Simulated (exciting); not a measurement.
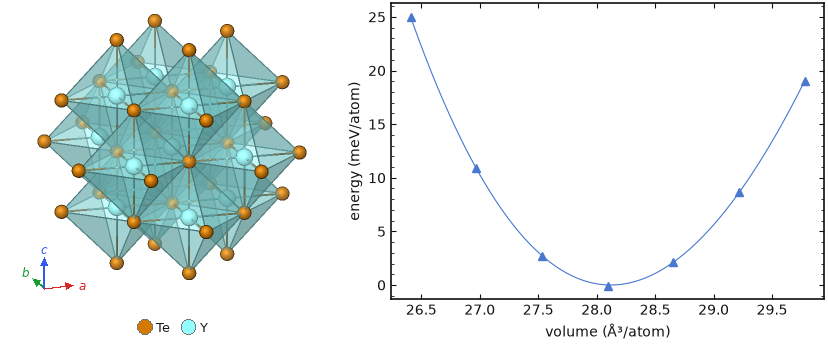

Calculation (exciting sodium): all-electron LAPW DFT, no spin polarisation; energies at scaled volumes of the given cell, shape and fractions fixed, counted from the fit's minimum, third-order Birch-Murnaghan fit. Level: PBEsol.

k mesh 8×8×8; occupations Fermi–Dirac; smearing width 0.05 eV; potentials all electron LAPW+lo, shipped species files; program settings rgkmax 9.

Cell as given: a = 4.299 Å, b = 4.299 Å, c = 4.299 Å, α = 60.00°, β = 60.00°, γ = 60.00°; 2 atoms.

Caption: Energy against volume for YTe, space group Fm-3m (No. 225). The conventional cell is drawn beside the plot.

A third-order Birch–Murnaghan fit gives V0 = 28.12 Å³/atom, B0 = 68.9 GPa and B′ = 4.3. The energy is 24.96 meV/atom at volume 26.41 Å³/atom and 19.03 meV/atom at 29.78 Å³/atom; the lowest computed point is at volume 28.09 Å³/atom (−0.07 meV/atom).

Run times: 7 of the runs behind this (PBEsol equation of state; inputs of 2 atoms) took 72 s to 1.8 min of wall time each (median 90 s), on one thread of Arm Neoverse V2. Launch command: `OMP_NUM_THREADS=1 exciting_smp`. The hosts were shared with other jobs.
